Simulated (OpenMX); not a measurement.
# Energy of Li along an even scaling of the cell

System: Li (1 atom in the cell).
Method: Kohn-Sham DFT of a periodic cell, PBE, OpenMX 2013 PBE set, no spin polarisation (OpenMX 3.8.5).

The 7 runs differ only in the geometry, by an even scaling of the cell at fixed fractional positions. The structure derives from an entry of the Crystallography Open Database.

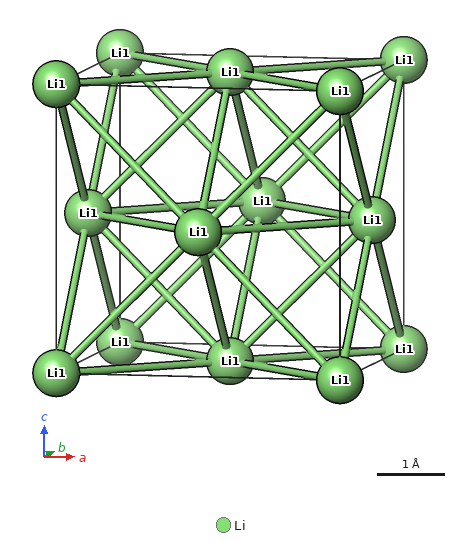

Figure 1. The structure of run 4 (ball-and-stick view of the cell 4 times as large as that of the calculation, set on its symmetry axes, seen slightly off an axis; atoms are numbered from 1 in the order of the input).

### Input of run 4
```
System.CurrrentDirectory             ./
System.Name                          Li
DATA.PATH                            ./DFT_DATA13
level.of.stdout                      1
level.of.fileout                     1
Species.Number                       1
<Definition.of.Atomic.Species
  Li  Li8.0-s3p2             Li_PBE13
Definition.of.Atomic.Species>

Atoms.Number                         1
Atoms.SpeciesAndCoordinates.Unit     FRAC
<Atoms.SpeciesAndCoordinates
    1  Li    0.0000000000    0.0000000000    0.0000000000   1.500  1.500
Atoms.SpeciesAndCoordinates>

Atoms.UnitVectors.Unit               Ang
<Atoms.UnitVectors
     0.0000000000    2.2020000000    2.2020000000
     2.2020000000    0.0000000000    2.2020000000
     2.2020000000    2.2020000000    0.0000000000
Atoms.UnitVectors>

scf.XcType                           GGA-PBE
scf.SpinPolarization                 off
scf.ElectronicTemperature            580.226
scf.energycutoff                     260.0
scf.maxIter                          100
scf.EigenvalueSolver                 band
scf.Kgrid                            11 11 11
scf.Mixing.Type                      rmm-diisk
scf.Init.Mixing.Weight               0.05
scf.Min.Mixing.Weight                0.001
scf.Max.Mixing.Weight                0.3
scf.Mixing.History                   25
scf.Mixing.StartPulay                8
scf.criterion                        1.0e-8
scf.stress.tensor                    on
MD.Type                              nomd
```

Command:
```bash
openmx Li.dat -nt 1 > Li.std
```

Run 5 has the same physical settings and fractional positions; its lattice vectors (Å) are:
```
   0.000000    2.216583    2.216583
   2.216583    0.000000    2.216583
   2.216583    2.216583    0.000000
```

### Results, with one run withheld

| run | volume per atom (Å³) | free energy per atom, from the lowest run given (meV) |
| --- | --- | --- |
| 1 | 20.073 | 0.00 |
| 2 | 20.500 | 0.13 |
| 3 | 20.927 | 1.00 |
| 4 | 21.354 | 2.54 |
| 5 | 21.781 | ? |
| 6 | 22.208 | 7.38 |
| 7 | 22.635 | 10.58 |

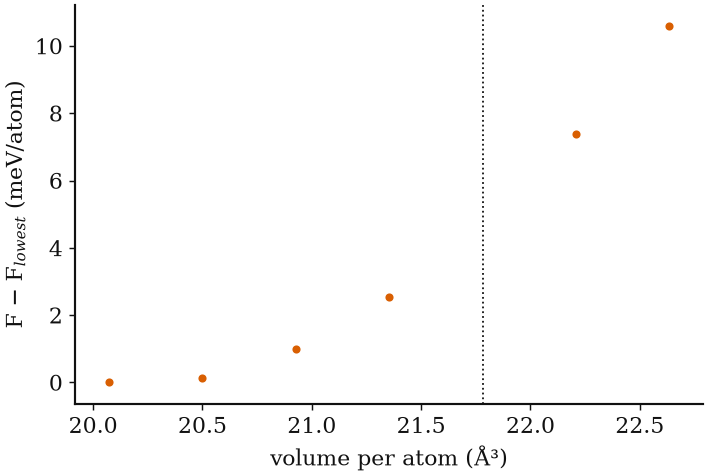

Figure 2. Free energy per atom of the runs given; the dotted line marks run 5.

What should run 5 give?

A cubic polynomial in V^(−2/3) (the Birch–Murnaghan form), fitted to the 6 runs given, misses them by under 0.01 meV per atom. With x = V^(−2/3) − 0.13034 Å⁻², it reads F = 2.1104 − 975.97 x + 1.1127e+05 x² − 1.5501e+05 x³ (meV per atom). At run 5 it gives 4.68 meV per atom, and the run itself gives 4.67. The fit has its minimum at 20.213 Å³ per atom, where V d²F/dV² gives 14 GPa: the bulk modulus at this level, since symmetry fixes the shape and the positions.

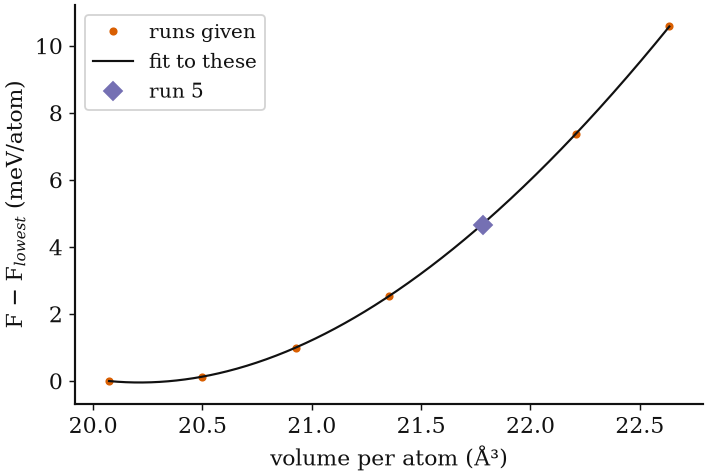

Figure 3. The fit and the withheld run.

### Some lines of the output (run 5)
```
[...]
  Cell_Volume =    146.986895969816 (Bohr^3)
        Total energy (Hartree) at MD = 1
   kloop=0
   kloop=1
   kloop=665
```

Notes: With a small basis of atomic orbitals these values can differ much from converged plane-wave results.

Run times: 7 timed runs behind this (PBE single point) took 11 to 14 s of wall time each (median 12 s), on one thread of Arm Neoverse V2. The hosts were shared, so the times are rough.
